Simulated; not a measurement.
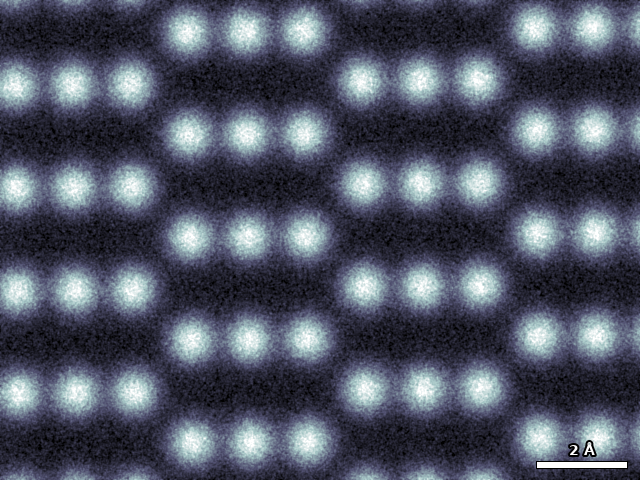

An image along [101] of one of the structures below (computed or model cells, partly hypothetical, each in its standard cell). Simulated incoherent Z contrast: every atom adds Z^1.8 spread by a probe of 0.76 Å full width; channelling and multiple scattering are left out. The probe carries 25 % of its weight in a tail 2.5 times as wide. The display is stretched by a gamma of 0.65; percentages refer to the linear signal. Shot noise was added.

A. Ir
Space group Im-3m (No. 229). a = 3.167 Å, b = 3.167 Å, c = 3.167 Å, α = 90.00°, β = 90.00°, γ = 90.00°
| atom | site | symmetry | x | y | z |
| --- | --- | --- | --- | --- | --- |
| Ir | 2a | m-3m | 0.0000 | 0.0000 | 0.0000 |

B. Pt
Space group Fm-3m (No. 225). a = 3.988 Å, b = 3.988 Å, c = 3.988 Å, α = 90.00°, β = 90.00°, γ = 90.00°
| atom | site | symmetry | x | y | z |
| --- | --- | --- | --- | --- | --- |
| Pt | 4a | m-3m | 0.0000 | 0.0000 | 0.0000 |

C. Pt
Space group P6/mmm (No. 191). a = 4.553 Å, b = 4.553 Å, c = 2.715 Å, α = 90.00°, β = 90.00°, γ = 120.00°
```tsv
atom	site	symmetry	x	y	z
Pt	1a	6/mmm	0.0000	0.0000	0.0000
Pt	2d	-6m2	0.3333	0.6667	0.5000
```

D. Pt
Space group Fd-3m:1 (No. 227). a = 5.775 Å, b = 5.775 Å, c = 5.775 Å, α = 90.00°, β = 90.00°, γ = 90.00°
| atom | site | symmetry | x | y | z |
| --- | --- | --- | --- | --- | --- |
| Pt | 8b | -43m | 0.2500 | 0.2500 | 0.7500 |

**Which structure was imaged?**

C, Pt. Along [101] the projected cells are A 1.58 × 2.24 Å, 90°; B 2.44 × 2.44 Å, 109°; C 2.33 × 4.11 Å, 106°; D 3.54 × 3.54 Å, 109°. The image repeats as C does.

Structure C: coordinates from a relaxation with the program, DFT, revPBE, plane waves (420 eV) with PAW, scalar-relativistic; the starting structure was generated, so it need not be a known form of this composition.

Cost: 4 timed runs behind this needed 2 to 18 s of wall time each, on 2 to 4 threads of AMD EPYC 7R43 (Zen 3) or Arm Neoverse V1 (where recorded). Some hosts were shared with other jobs. The program was a development build.
